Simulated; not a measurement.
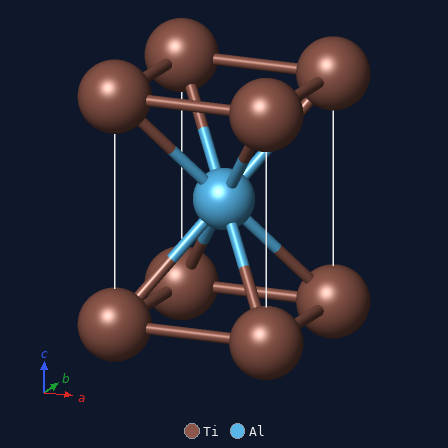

System: TiAl, space group P4/mmm (No. 123). The picture shows the conventional cell.

Starting cell:
```yaml
crystal:
  lattice:
    - [2.83730, 0.00000, 0.00000]
    - [0.00000, 2.83730, 0.00000]
    - [0.00000, 0.00000, 4.05910]
  atoms:
    - { symbol: Ti, position: [0.00000, 0.00000, 0.00000] }
    - { symbol: Al, position: [0.50000, 0.50000, 0.50000] }
```

Method: periodic Kohn-Sham DFT of a crystal at fixed atoms, scaled to the stated factor times the given cell; pressure positive in compression, energy less spherical unpolarised free atoms. Level: PBEsol.

method all-electron LAPW; relativity scalar; k mesh 12×12×8; occupations Fermi–Dirac; smearing width 0.05 eV; basis error target 1 (meV/atom); nucleus Gaussian.

V(given) is 16.34 Å³/atom.

What does the calculation give for the energy less free atoms and pressure against V/V(given)? The V/V(given) takes the values 0.96, 0.99, 1.02, 1.06.

The energy less free atoms rises from −6.0698 eV/atom at V/V(given) 0.96 to −6.0210 eV/atom at 1.06. The pressure falls from 0.7 GPa at V/V(given) 0.96 to −9.4 GPa at 1.06, and changes sign near 0.97.

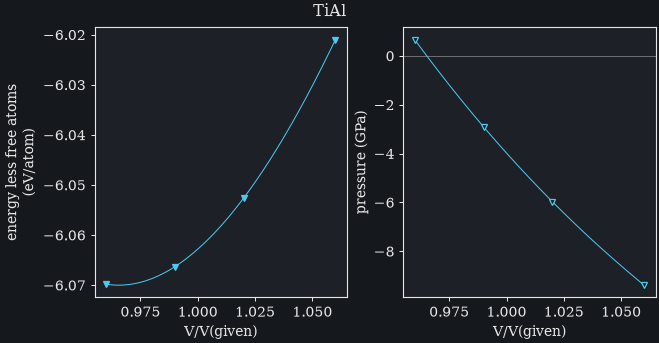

Keep in mind: the atomic fractions, and in a volume scan the shape, are frozen while scaling, which makes layered, chain and framework solids too stiff.

Cost: 4 timed runs behind this (inputs of 2 atoms) took 30 to 31 s of wall time each, on one thread of Arm Neoverse N1. Launch command: `dft run input.yaml --threads 1 --pin off --max-ram 3072MiB --backend cpu --events-out ev --progress --plain --runs-dir out`. The hosts were shared with other jobs. The program was a development build.
